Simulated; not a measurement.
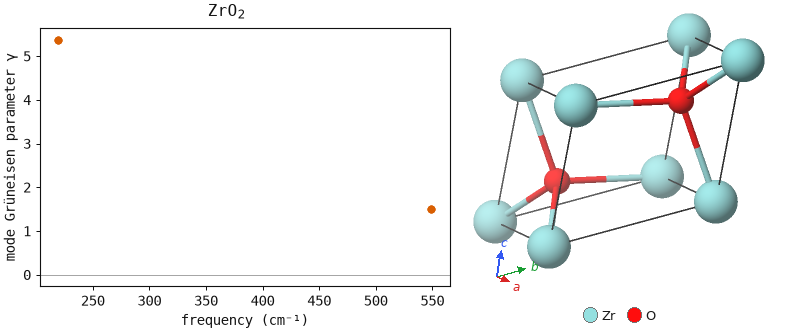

The picture above shows the mode Grüneisen parameters against frequency for ZrO₂, space group Fm-3m (No. 225). The cell is drawn beside the plot.

Starting cell:
```
CELL_PARAMETERS angstrom
0.00000 2.55790 2.55790
2.55790 0.00000 2.55790
2.55790 2.55790 0.00000
ATOMIC_POSITIONS crystal
Zr 0.00000 0.00000 0.00000
O 0.25000 0.25000 0.25000
O 0.75000 0.75000 0.75000
```

How it was computed, with an electronic-structure code: mode Grüneisen parameters, minus d ln(frequency) over d ln(volume), from cells at 0.98 and 1.02 times the rest volume with shape and atoms relaxed, modes matched by rank; plane waves with PAW datasets, Γ-centred k mesh. Level: PBE, no spin polarisation.

wave cutoff 420 eV; k mesh 8×8×8; occupations fixed; phonon method linear response; q mesh 1×1×1.

Question: What range do the mode Grüneisen parameters cover, and does any mode soften under pressure?

Answer: They run from 1.50 to 5.37; none is negative, so every mode shown stiffens under compression.

Run times: 6 timed runs behind this took 0.62 to 14 s of wall time each (median 9 s), on one thread of Arm Neoverse N1 or Intel Xeon 6975P-C (Granite Rapids). The hosts were shared with other jobs. The program was a development build.
